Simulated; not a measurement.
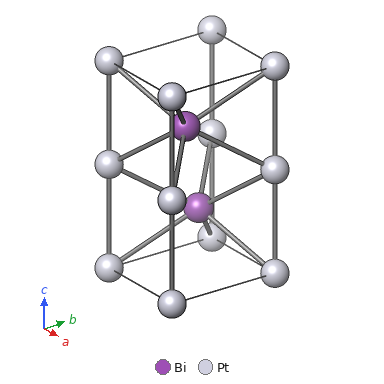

System: BiPt, space group P6_3/mmc (No. 194). The picture shows the conventional cell.

Structure:
```
CELL_PARAMETERS angstrom
4.31500 0.00000 0.00000
-2.15750 3.73690 0.00000
0.00000 0.00000 5.49000
ATOMIC_POSITIONS crystal
Bi 0.33333 0.66667 0.25000
Bi 0.66667 0.33333 0.75000
Pt 0.00000 0.00000 0.00000
Pt 0.00000 0.00000 0.50000
```

Input of one of the runs behind the figure:
```
crystal:
  lattice:
    - [4.3293358197, 0.0, 0.0]
    - [-2.1646679099, 3.7493148014, 0.0]
    - [0.0, 0.0, 5.5082393366]
  atoms:
    - { symbol: Bi, position: [0.3333333333, 0.6666666667, 0.25] }
    - { symbol: Bi, position: [0.6666666667, 0.3333333333, 0.75] }
    - { symbol: Pt, position: [0.0, 0.0, 0.0] }
    - { symbol: Pt, position: [0.0, 0.0, 0.5] }
kpoints:
  mp_grid: { grid: [9, 9, 6] }
scf:
  occupations: { method: fermi_dirac, width: 0.05 }
hamiltonian:
  xc: lda
  pseudopotentials: { kind: all_electron, datasets: crystal }
output:
  forces: true
  stress: true
  eigenvalues: true
  efg: { contact_densities: true }
```

Run as:
```bash
dft run input.yaml --threads 1 --pin off --max-ram 4096MiB --backend cpu --events-out ev --progress --plain --runs-dir out
```

Method: periodic Kohn-Sham DFT of a crystal at fixed atoms, scaled to the stated factor times the given cell; pressure positive in compression. Level: LDA, no spin-orbit coupling.

- method: all-electron PAW
- relativity: scalar
- k mesh: 9×9×6
- occupations: Fermi–Dirac
- smearing width: 0.05 eV
- nucleus: Gaussian

V(given) is 22.13 Å³/atom.

Predict the pressure against V/V(given). The V/V(given) takes the values 0.94, 0.98, 1.01, 1.04.

The pressure falls from 9.3 GPa at V/V(given) 0.94 to −4.8 GPa at 1.04, and changes sign near 1.00.

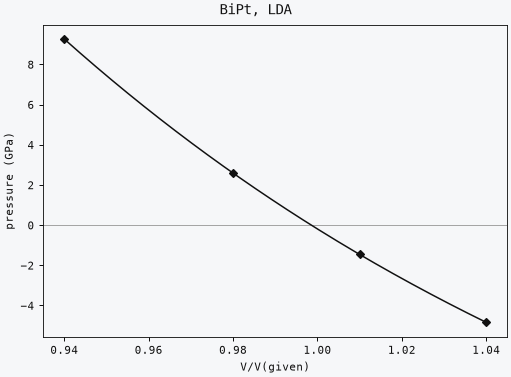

Limits of the calculation: field gradient without spin-orbit coupling on heavy atoms; no gap: field gradients move with the k mesh; no spin-orbit coupling on heavy atoms; the atomic fractions, and in a volume scan the shape, are frozen while scaling, which makes layered, chain and framework solids too stiff.

Time and hardware: 4 timed runs behind this (inputs of 4 atoms) needed 25 to 47 s of wall time each, on one thread of Arm Neoverse V2. The hosts were shared with other jobs. The program was a development build.
